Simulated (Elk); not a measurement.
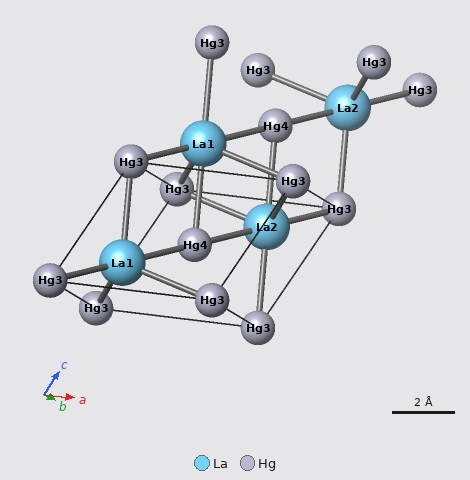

Fig. 1: The input geometry (ball-and-stick view of the cell of the calculation, repeated 1 × 1 × 2, seen at an oblique angle; atoms are numbered from 1 in the order of the input).

**LaHg: single-point calculation**

LaHg (4 atoms in the cell), computed with DFT, LDA (Perdew-Wang), all-electron APW+lo, Dirac cores, scalar-relativistic bands, no spin polarisation (Elk 11.2.3 (patched build)).

The structure derives from an entry of the Crystallography Open Database.

The input (elk.in)
```
tasks
  0
  10

xctype
  3

rgkmax
  7.0

gmaxvr
  12.0

lmaxapw
  8

lmaxo
  6

lmaxi
  3

nrmtscf
  1.5

nempty
  10

epspot
  1e-06

epsengy
  1e-05

maxscl
  120

lradstp
  4

swidth
  0.003

sppath
  './'

avec
  0.00000000000 7.30190174555 7.30190174555
  7.30190174555 0.00000000000 7.30190174555
  7.30190174555 7.30190174555 0.00000000000

atoms
  2
  'La.in'
  2
  0.250000000000 0.250000000000 0.250000000000   0.000 0.000 0.000
  0.750000000000 0.750000000000 0.750000000000   0.000 0.000 0.000
  'Hg.in'
  2
  0.000000000000 0.000000000000 0.000000000000   0.000 0.000 0.000
  0.500000000000 0.500000000000 0.500000000000   0.000 0.000 0.000

ngridk
  6 6 6

wplot
  150 100 1
  -0.45 0.75
```

Run on 1 thread of Arm Neoverse V1, 24 GiB of memory available, shared host.

Run as:
```bash
OMP_NUM_THREADS=1 elk
```

Standard output
```
┌─────────────────────────────────┐
│ Elk code version 11.2.3 started │
└─────────────────────────────────┘

┌──────────────────┐
│ Current task : 0 │
└──────────────────┘

Info(findsymcrys): atomic basis shift (lattice) :
  0.7500000000      0.7500000000      0.7500000000
See GEOMETRY.OUT for new atomic positions

┌───────────────────┐
│ Current task : 10 │
└───────────────────┘

Info(writedos):
 Total density of states written to TDOS.OUT

 Partial density of states written to PDOS_Sss_Aaaaa.OUT
 for all species and atoms

 Spin-quantisation axis :    0.000000000       0.000000000       1.000000000

 Eigenvalues of a random matrix symmetrised with the site
 symmetries in the Yₗₘ basis written to ELMIREP.OUT for all
 species and atoms. Degenerate eigenvalues correspond to
 irreducible representations of each site symmetry group

 Interstitial density of states written to IDOS.OUT

 Fermi energy is at zero in plots

 DOS units are states/Hartree/unit cell

┌──────────────────┐
│ Elk code stopped │
└──────────────────┘
```

INFO.OUT (set-up, first and last loops)
```
┌─────────────────────────┐
│ Elk code version 11.2.3 │
└─────────────────────────┘

All units are atomic (Hartree, Bohr, etc.)

┌─────────────────────────────────────────────────┐
│ Ground-state run starting from atomic densities │
└─────────────────────────────────────────────────┘

Lattice vectors :
   0.000000000       7.301901746       7.301901746
   7.301901746       0.000000000       7.301901746
   7.301901746       7.301901746       0.000000000

Reciprocal lattice vectors :
 -0.4302430741      0.4302430741      0.4302430741
  0.4302430741     -0.4302430741      0.4302430741
  0.4302430741      0.4302430741     -0.4302430741

Unit cell volume      :    778.6422225
Brillouin zone volume :   0.3185676377

Muffin-tin inner radius fraction :   0.1000000000E-01

Nuclei treated as point charges

Species : 1 (La)
 parameters loaded from : La.in
 name : lanthanum
 nuclear charge    :   -57.00000000
 electronic charge :    57.00000000
 atomic mass :    253209.2366
 muffin-tin radius :    3.000000000
 number of radial points in muffin-tin :   1049
 inner part over the whole radius :   0.9671653206E-02
 number on inner part of muffin-tin    :    757
 approximate nuclear radius :   0.9226798129E-04
 number of mesh points to nuclear radius :    395
 atomic positions (lattice), magnetic fields (Cartesian) :
  1 :   0.00000000  0.00000000  0.00000000    0.00000000  0.00000000  0.00000000
  2 :   0.50000000  0.50000000  0.50000000    0.00000000  0.00000000  0.00000000

Species : 2 (Hg)
 parameters loaded from : Hg.in
 name : mercury
 nuclear charge    :   -80.00000000
 electronic charge :    80.00000000
 atomic mass :    365653.2015
 muffin-tin radius :    3.000000000
 number of radial points in muffin-tin :   1049
 inner part over the whole radius :   0.9837140706E-02
 number on inner part of muffin-tin    :    761
 approximate nuclear radius :   0.1038385165E-03
 number of mesh points to nuclear radius :    409
 atomic positions (lattice), magnetic fields (Cartesian) :
  1 :  -0.25000000 -0.25000000 -0.25000000    0.00000000  0.00000000  0.00000000
  2 :   0.25000000  0.25000000  0.25000000    0.00000000  0.00000000  0.00000000

Total number of atoms per unit cell :    4
Total muffin-tin volume :    452.3893421
 ratio of muffin-tin to unit cell volume :   0.5809977022

Spin treatment :
 spin-unpolarised

Number of Bravais lattice symmetries :   48
Number of crystal symmetries         :   96
Crystal has inversion symmetry
Real symmetric eigensolver will be used

k-point grid :      6     6     6
k-point offset :    0.000000000       0.000000000       0.000000000
k-point set is reduced with full crystal symmetry group
Total number of k-points :       16

Muffin-tin radius times maximum |G+k| :    7.000000000
 using average radius
Maximum |G+k| for APW functions       :    2.333333333
Maximum (1/2)|G+k|²                   :    2.722222222
Maximum |G| for potential and density :    12.00000000
Constant for pseudocharge density :    9
 order of it for each species :   16  16
 order of it for pair densities of each species (exact exchange by exxq0 0: 16) :   10  10
Radial integration step length :    4

G-vector grid sizes :     40    40    40
Number of G-vectors :    22659

Maximum angular momentum used for
 APW functions            :    8
 outer part of muffin-tin :    6
 inner part of muffin-tin :    3

Total nuclear charge    :   -274.0000000
Total core charge       :    216.0000000
Total valence charge    :    58.00000000
Total excess charge     :    0.000000000
Total electronic charge :    274.0000000

Effective Wigner radius, rₛ :   0.8786844200

Number of empty states         :     40
Total number of valence states :     70
Total number of core states    :    216

Third-order local-orbitals added for an l without core states : T
Total number of local-orbitals :     88

Exchange-correlation functional :      3     0     0
 Perdew-Wang/Ceperley-Alder, Phys. Rev. B 45, 13244 (1992)
 gradient requirement :    0
 local density approximation (LDA)

Smearing type :    3
 Fermi-Dirac
Smearing width :   0.3000000000E-02
Effective electronic temperature (K) :    947.3250744

Mixing type :    3
 Broyden mixing, J. Phys. A: Math. Gen. 17, L317 (1984)

Kohn-Sham potential initialised from atomic data

┌──────────────────────────────┐
│ Self-consistent loop started │
└──────────────────────────────┘

┌─────────────────┐
│ Loop number : 1 │
└─────────────────┘

Energies :
 Fermi                       :     0.11775900452671
 sum of occupied eigenvalues :     -34725.239833030
 electron kinetic            :      63495.163358275
 core electron kinetic       :      62981.381654738
 Coulomb                     :     -118659.97217462
 Coulomb potential           :     -96744.435506528
 nuclear-nuclear             :     -4750.9184094114
 electron-nuclear            :     -131172.89170312
 Hartree                     :      17263.837937909
 Madelung                    :     -70287.754421358
 xc potential                :     -1475.9676847771
 exchange                    :     -1092.5846930357
 correlation                 :     -27.810842895456
 electron entropic           :    -0.42730272238037E-02
 total energy                :     -56285.208625306

Charges :
 core                        :    216.0000000
 valence                     :    58.00000000
 interstitial                :    5.204025438
 muffin-tins (core leakage)
  species : 1 (La)
   atom 1                    :    55.12218230     (  0.7624402122E-04)
   atom 2                    :    55.12218230     (  0.7624402122E-04)
  species : 2 (Hg)
   atom 1                    :    79.27580498     (  0.2412020238E-04)
   atom 2                    :    79.27580498     (  0.2412020238E-04)
 total in muffin-tins        :    268.7959746
 total calculated charge     :    273.9993334
 total charge                :    274.0000000
 error                       :   0.6665620851E-03

┌─────────────────┐
│ Loop number : 2 │
└─────────────────┘

Energies :
 Fermi                       :     0.11896423693604
 sum of occupied eigenvalues :     -34725.332694528
 electron kinetic            :      63494.248931110
 core electron kinetic       :      62980.686404754
 Coulomb                     :     -118660.41651111
 Coulomb potential           :     -96743.909267443
 nuclear-nuclear             :     -4750.9184094114
 electron-nuclear            :     -131174.29662160
 Hartree                     :      17264.798519906
 Madelung                    :     -70288.461877384
 xc potential                :     -1475.6723581955
 exchange                    :     -1092.6054783939
 correlation                 :     -27.811371072783
 electron entropic           :    -0.42697102309936E-02
 total energy                :     -56286.588699172

Charges :
 core                        :    216.0000000
 valence                     :    58.00000000
 interstitial                :    5.197905307
 muffin-tins (core leakage)
  species : 1 (La)
   atom 1                    :    55.11606762     (  0.7628179048E-04)
   atom 2                    :    55.11606762     (  0.7628179048E-04)
  species : 2 (Hg)
   atom 1                    :    79.28497972     (  0.2404016734E-04)
   atom 2                    :    79.28497972     (  0.2404016734E-04)
 total in muffin-tins        :    268.8020947
 total calculated charge     :    273.9993348
 total charge                :    274.0000000
 error                       :   0.6651590643E-03

RMS change in Kohn-Sham potential (target) :   0.1878219029     (  0.1000000000E-05)
Absolute change in total energy (target)   :    1.380073867     (  0.1000000000E-04)

[... loops left out ...]

┌──────────────────┐
│ Loop number : 18 │
└──────────────────┘

Energies :
 Fermi                       :     0.24704081953551
 sum of occupied eigenvalues :     -34704.232077458
 electron kinetic            :      63510.390265973
 core electron kinetic       :      62985.351722498
 Coulomb                     :     -118674.00692808
 Coulomb potential           :     -96726.600041123
 nuclear-nuclear             :     -4750.9184094114
 electron-nuclear            :     -131218.49489566
 Hartree                     :      17295.406376997
 Madelung                    :     -70310.706907517
 xc potential                :     -1488.0223023080
 exchange                    :     -1093.2845257712
 correlation                 :     -27.829782537088
 electron entropic           :    -0.42659781374658E-02
 total energy                :     -56284.735236392

Charges :
 core                        :    216.0000000
 valence                     :    58.00000000
 interstitial                :    4.981719343
 muffin-tins (core leakage)
  species : 1 (La)
   atom 1                    :    54.95929603     (  0.7609419437E-04)
   atom 2                    :    54.95929603     (  0.7609419437E-04)
  species : 2 (Hg)
   atom 1                    :    79.54984430     (  0.2148472841E-04)
   atom 2                    :    79.54984430     (  0.2148472841E-04)
 total in muffin-tins        :    269.0182807
 total calculated charge     :    273.9993873
 total charge                :    274.0000000
 error                       :   0.6127075983E-03

RMS change in Kohn-Sham potential (target) :   0.1002355831E-07 (  0.1000000000E-05)
Absolute change in total energy (target)   :   0.8859300578E-05 (  0.1000000000E-04)

Convergence targets achieved

┌──────────────────┐
│ Loop number : 19 │
└──────────────────┘

Energies :
 Fermi                       :     0.24704082384181
 sum of occupied eigenvalues :     -34704.232076362
 electron kinetic            :      63510.390267216
 core electron kinetic       :      62985.351723760
 Coulomb                     :     -118674.00692832
 Coulomb potential           :     -96726.600041310
 nuclear-nuclear             :     -4750.9184094114
 electron-nuclear            :     -131218.49489600
 Hartree                     :      17295.406377098
 Madelung                    :     -70310.706907661
 xc potential                :     -1488.0223022674
 exchange                    :     -1093.2845257772
 correlation                 :     -27.829782537066
 electron entropic           :    -0.42659781373677E-02
 total energy                :     -56284.735235393

Charges :
 core                        :    216.0000000
 valence                     :    58.00000000
 interstitial                :    4.981719345
 muffin-tins (core leakage)
  species : 1 (La)
   atom 1                    :    54.95929603     (  0.7609419543E-04)
   atom 2                    :    54.95929603     (  0.7609419543E-04)
  species : 2 (Hg)
   atom 1                    :    79.54984430     (  0.2148472758E-04)
   atom 2                    :    79.54984430     (  0.2148472758E-04)
 total in muffin-tins        :    269.0182807
 total calculated charge     :    273.9993873
 total charge                :    274.0000000
 error                       :   0.6127076031E-03

┌──────────────────────────────┐
│ Self-consistent loop stopped │
└──────────────────────────────┘

Wrote STATE.OUT
```

File LINENGY.OUT
```
Species : 1 (La), atom : 1
 APW functions :
  l = 0, energy derivative = 0 :   0.1500000000
  l = 1, energy derivative = 0 :   0.1500000000
  l = 2, energy derivative = 0 :   0.1500000000
  l = 3, energy derivative = 0 :   0.1500000000
  l = 4, energy derivative = 0 :   0.1500000000
  l = 5, energy derivative = 0 :   0.1500000000
  l = 6, energy derivative = 0 :   0.1500000000
  l = 7, energy derivative = 0 :   0.1500000000
  l = 8, energy derivative = 0 :   0.1500000000
 local-orbital functions :
  l.o. = 1, l = 0, energy derivative = 0 :   0.1500000000
  l.o. = 1, l = 0, energy derivative = 1 :   0.1500000000
  l.o. = 2, l = 1, energy derivative = 0 :   0.1500000000
  l.o. = 2, l = 1, energy derivative = 1 :   0.1500000000
  l.o. = 3, l = 2, energy derivative = 0 :   0.1500000000
  l.o. = 3, l = 2, energy derivative = 1 :   0.1500000000
  l.o. = 4, l = 0, energy derivative = 0 :   0.1500000000
  l.o. = 4, l = 0, energy derivative = 0 :  -0.9663008588
  l.o. = 5, l = 1, energy derivative = 0 :   0.1500000000
  l.o. = 5, l = 1, energy derivative = 0 :  -0.3469537771
  l.o. = 6, l = 3, energy derivative = 0 :   0.5000000000
  l.o. = 6, l = 3, energy derivative = 1 :   0.5000000000
  l.o. = 7, l = 3, energy derivative = 0 :   0.5000000000
  l.o. = 7, l = 3, energy derivative = 1 :   0.5000000000
  l.o. = 7, l = 3, energy derivative = 2 :   0.5000000000

Species : 1 (La), atom : 2
 APW functions :
  l = 0, energy derivative = 0 :   0.1500000000
  l = 1, energy derivative = 0 :   0.1500000000
  l = 2, energy derivative = 0 :   0.1500000000
  l = 3, energy derivative = 0 :   0.1500000000
  l = 4, energy derivative = 0 :   0.1500000000
  l = 5, energy derivative = 0 :   0.1500000000
  l = 6, energy derivative = 0 :   0.1500000000
  l = 7, energy derivative = 0 :   0.1500000000
  l = 8, energy derivative = 0 :   0.1500000000
 local-orbital functions :
  l.o. = 1, l = 0, energy derivative = 0 :   0.1500000000
  l.o. = 1, l = 0, energy derivative = 1 :   0.1500000000
  l.o. = 2, l = 1, energy derivative = 0 :   0.1500000000
  l.o. = 2, l = 1, energy derivative = 1 :   0.1500000000
  l.o. = 3, l = 2, energy derivative = 0 :   0.1500000000
  l.o. = 3, l = 2, energy derivative = 1 :   0.1500000000
  l.o. = 4, l = 0, energy derivative = 0 :   0.1500000000
  l.o. = 4, l = 0, energy derivative = 0 :  -0.9663008588
  l.o. = 5, l = 1, energy derivative = 0 :   0.1500000000
  l.o. = 5, l = 1, energy derivative = 0 :  -0.3469537771
  l.o. = 6, l = 3, energy derivative = 0 :   0.5000000000
  l.o. = 6, l = 3, energy derivative = 1 :   0.5000000000
  l.o. = 7, l = 3, energy derivative = 0 :   0.5000000000
  l.o. = 7, l = 3, energy derivative = 1 :   0.5000000000
  l.o. = 7, l = 3, energy derivative = 2 :   0.5000000000

Species : 2 (Hg), atom : 1
 APW functions :
  l = 0, energy derivative = 0 :   0.1500000000
  l = 1, energy derivative = 0 :   0.1500000000
  l = 2, energy derivative = 0 :   0.1500000000
  l = 3, energy derivative = 0 :   0.1500000000
  l = 4, energy derivative = 0 :   0.1500000000
  l = 5, energy derivative = 0 :   0.1500000000
  l = 6, energy derivative = 0 :   0.1500000000
  l = 7, energy derivative = 0 :   0.1500000000
  l = 8, energy derivative = 0 :   0.1500000000
 local-orbital functions :
  l.o. = 1, l = 0, energy derivative = 0 :   0.1500000000
  l.o. = 1, l = 0, energy derivative = 1 :   0.1500000000
  l.o. = 2, l = 1, energy derivative = 0 :   0.1500000000
  l.o. = 2, l = 1, energy derivative = 1 :   0.1500000000
  l.o. = 3, l = 2, energy derivative = 0 :   0.1500000000
  l.o. = 3, l = 2, energy derivative = 1 :   0.1500000000
  l.o. = 4, l = 1, energy derivative = 0 :   0.1500000000
  l.o. = 4, l = 1, energy derivative = 0 :   -2.095556350
  l.o. = 5, l = 2, energy derivative = 0 :   0.1500000000
  l.o. = 5, l = 2, energy derivative = 0 :  -0.7044871778E-02

Species : 2 (Hg), atom : 2
 APW functions :
  l = 0, energy derivative = 0 :   0.1500000000
  l = 1, energy derivative = 0 :   0.1500000000
  l = 2, energy derivative = 0 :   0.1500000000
  l = 3, energy derivative = 0 :   0.1500000000
  l = 4, energy derivative = 0 :   0.1500000000
  l = 5, energy derivative = 0 :   0.1500000000
  l = 6, energy derivative = 0 :   0.1500000000
  l = 7, energy derivative = 0 :   0.1500000000
  l = 8, energy derivative = 0 :   0.1500000000
 local-orbital functions :
  l.o. = 1, l = 0, energy derivative = 0 :   0.1500000000
  l.o. = 1, l = 0, energy derivative = 1 :   0.1500000000
  l.o. = 2, l = 1, energy derivative = 0 :   0.1500000000
  l.o. = 2, l = 1, energy derivative = 1 :   0.1500000000
  l.o. = 3, l = 2, energy derivative = 0 :   0.1500000000
  l.o. = 3, l = 2, energy derivative = 1 :   0.1500000000
  l.o. = 4, l = 1, energy derivative = 0 :   0.1500000000
  l.o. = 4, l = 1, energy derivative = 0 :   -2.095556350
  l.o. = 5, l = 2, energy derivative = 0 :   0.1500000000
  l.o. = 5, l = 2, energy derivative = 0 :  -0.7044871778E-02
```

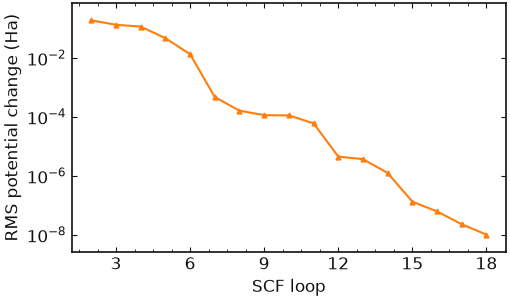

Fig. 2: Convergence of the self-consistent field: RMS potential change against the SCF loop. The residual falls at every step.

Key numbers

```tsv
quantity	value
outcome	converged
space group (tolerance 0.01 Å)	Pm-3m (221)
total energy	−56284.735235 hartree
Fermi energy	0.247041 hartree
wall time	38 s
peak memory	0.09 GiB
```

Notes

Spin–orbit coupling is left out, which matters for Hg.
